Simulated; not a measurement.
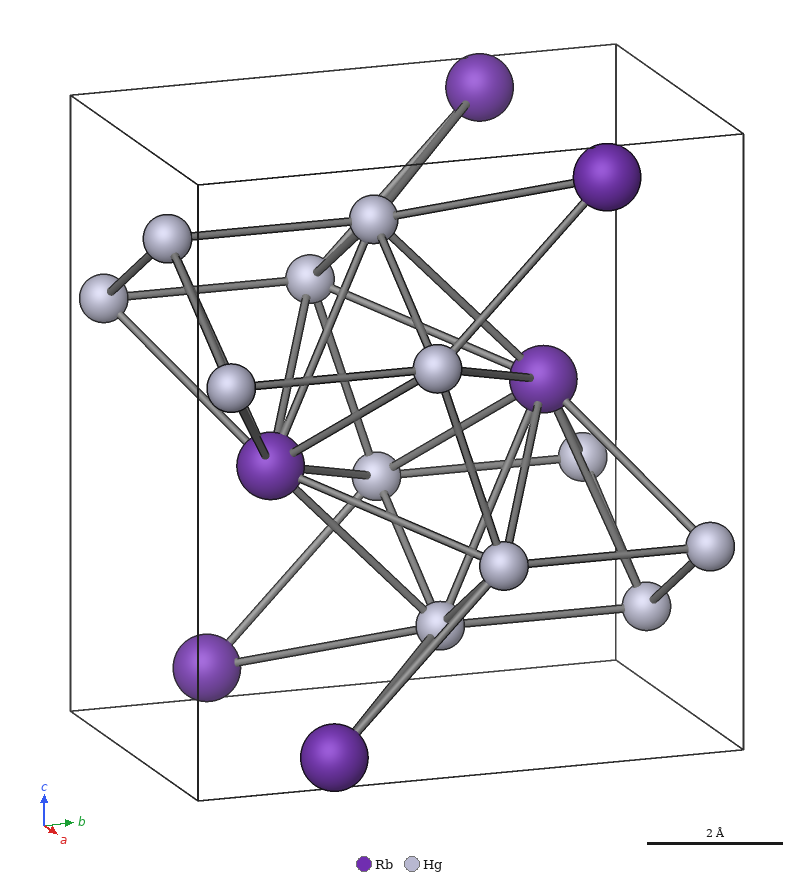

A ball-and-stick rendering, viewed slightly off an axis. Atoms at the boundary of the conventional unit cell (the box) are drawn once for each face, edge or corner they touch.

Bond cut-offs: Hg–Hg up to 3.30 Å, Hg–Rb up to 4.26 Å (cut-off distances).

Q: Work out the formula from the picture.

A: RbHg₂. The cell holds 4 Rb, 8 Hg, counting shared atoms by their share.

Q: Lattice type?

A: Body-centred orthorhombic.

Q: State the space group and its number.

A: Imma (No. 74), with Rb on 4e and Hg on 8h.

The model was built from a structure listed in the Materials Project. Atoms and cell were optimised with DFT PBE, scalar-relativistic, plane waves, PAW.

Run time: the PBE cell relaxation behind this took 4.1 min of wall time on one thread of Intel Xeon 6975P-C (Granite Rapids). Shared host; development build.
